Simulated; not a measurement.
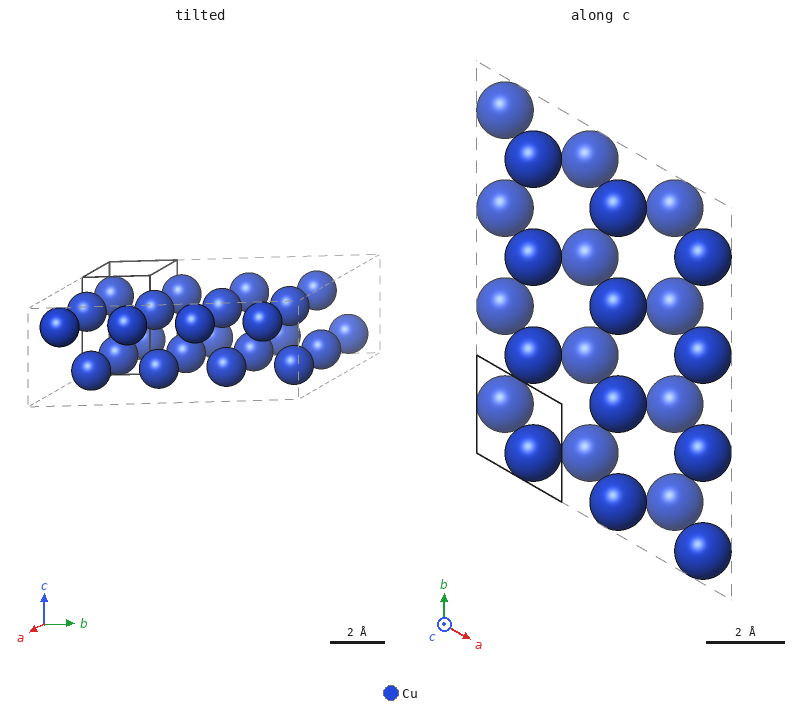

View slightly off an axis and along the c axis, drawn as a spheres-only model. The solid frame is a single conventional unit cell within a 3×4×1 block.

Cu, space group P6_3/mmc (No. 194), a = 2.53 Å, b = 2.53 Å, c = 3.78 Å, α = 90.00°, β = 90.00°, γ = 120.00°.

Computational set-up: unnamed code, DFT PBEsol, scalar-relativistic, plane waves, PAW, E_cut = 420 eV, k-grid 24×24×12, Gaussian smearing of 0.15 eV, no spin polarisation.

**What does the calculation say: metal or gapped?**

No gap: in this calculation bands cross the Fermi level.

**What pressure does the calculation give for this cell?**

The computed pressure is 16.6 GPa (compressed: it would expand). The stress isn't hydrostatic: its largest component is 31.4 GPa in size.

It goes back to a structure listed in the Materials Project. The cell was then strained or its atoms displaced on purpose. It was run through an electronic-structure code as a DFT input.

At this level of theory the cell isn't at rest (compressed, at 17 GPa), so its distances can differ from those at equilibrium, the more so the softer the solid.

Time and hardware: the PBEsol single point behind this (2 atoms in its input) needed 15 s of wall time on one thread of Arm Neoverse N1, with a peak memory of 0.42 GiB. The host was shared with other jobs. The program was a development build.
